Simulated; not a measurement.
Misses of the computed band gap against measured values for 6 crystals, in order of the measured value (1.10 to 7.83 eV). Calculated with an electronic-structure code for static lattices; spin-orbit coupling is off unless named.

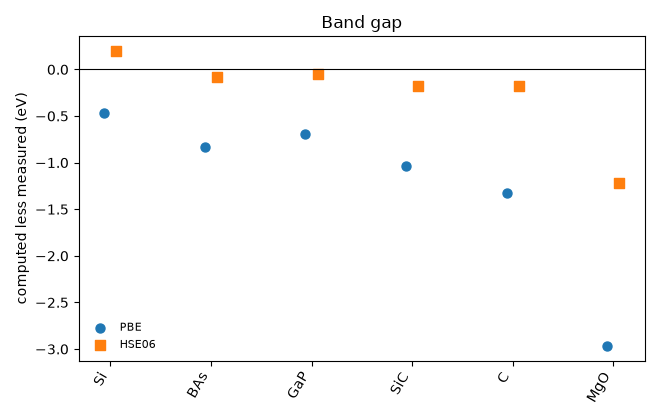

Which level lies closest to the measurements, and where is the worst miss?

HSE06 lies closest. Mean absolute errors: HSE06 0.32, PBE 1.22 eV; mean signed errors: PBE -1.22, HSE06 -0.25. The worst miss is PBE on MgO (-2.97). Measured values as reported or quoted in arxiv:1810.01194; arxiv:1911.04914; arxiv:1902.02958; pmc:7200658, doi:10.1038/s41598-020-64415-4; arxiv:1111.5263; arxiv:0908.1581.

Time and hardware: 12 timed runs behind this took 3 s to 23 min of wall time each (median 21 s), on one thread of various AMD EPYC, Arm Neoverse and Intel Xeon processors. Shared hosts; development build.
